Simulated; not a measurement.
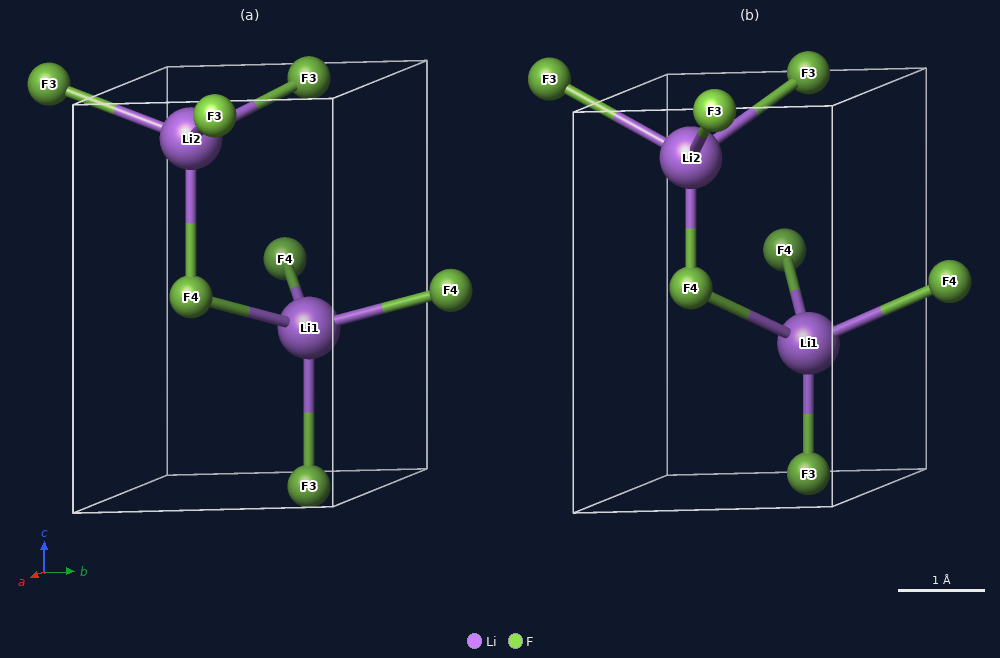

Left: a symmetric starting cell of LiF. Right: the same structure after one change, at the same scale. A ball-and-stick model of the cell of the calculation, seen slightly off an axis.

Method: DFT PBEsol, scalar-relativistic, plane waves, PAW. Set-up: plane-wave cutoff 420 eV; k-point mesh 9 × 9 × 6; occupations gaussian; smearing width 0.02 eV; no spin polarisation.

What distinguishes the right structure from the left one?

The cell is strained by −1.8 % along c and −0.3 % across it (volume −2.5 %) and atoms are displaced by 0.15 Å relative to the cell: F3 0.15 Å along +c, Li1 0.15 Å along −c. No relaxation follows. The starting cell wasn't computed here and needn't be at equilibrium, so the pressure needn't be due to the change alone.

How do the computed properties respond?

The pressure is 10.7 GPa (not all of it need come from the change, since the unchanged cell can be under pressure at this level too). The principal stresses (compression positive) are 34.4 GPa along c and −1.2 GPa across it. The largest forces, 2.9 eV/Å, act on Li1, Li2, F3 and F4; on F3 it points along −c. The forces point straight back along the displacements (cosine −1.00). Some distances before and after: F–Li 1.862 → 1.533 Å, F–Li 1.848 → 1.945 Å. The space group stays P6_3mc (No. 186).

Run time: the PBEsol single point behind this (4 atoms in its input) took 7.9 s of wall time on one thread (processor not recorded). Command: `dft run input.yaml --threads 1 --pin off --max-ram 1331MiB --backend cpu --events-out ev --progress --plain --runs-dir out`. The program was a development build.
